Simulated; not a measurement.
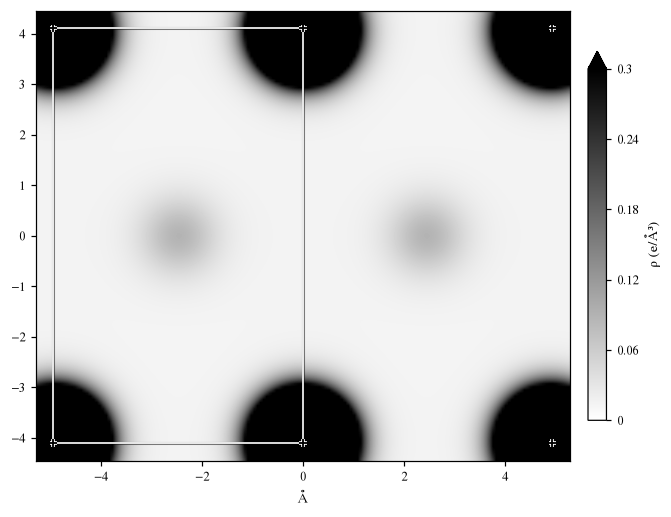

The valence electron density on a plane through atoms (crosses mark nuclei in the plane).

The calculation used DFT PBEsol, scalar-relativistic, plane waves, PAW.

Candidates:
A. Rb, a = 4.94 Å, b = 4.94 Å, c = 8.21 Å, α = 90.00°, β = 90.00°, γ = 120.00°. Space group P6₃/mmc; a cell that goes back to a database of computed crystals (as listed there, or changed since), not necessarily the ambient phase.
B. Mg2Ni3P, a = 4.99 Å, b = 4.99 Å, c = 10.86 Å, α = 90.00°, β = 90.00°, γ = 120.00°. Space group R-3m; a cell that goes back to a database of computed crystals (as listed there, or changed since), not necessarily the ambient phase; computed pressure about −5 GPa in this cell; computed without spin polarisation.

Which candidate gave the map?

Answer. Candidate A: Rb on the (100) plane of the conventional cell, which holds Rb. Rb–Rb (4.94 Å): the density is about 0.01 e/Å³ at the midpoint.

Wall times: PBEsol cell relaxation (2 atoms), 12 s on 2 threads (processor not recorded); PBEsol single point (6 atoms), 2.4 min on one thread of Arm Neoverse V1. The times give a sense of scale, and aren't a controlled comparison. Some hosts were shared, and the program was a development build.
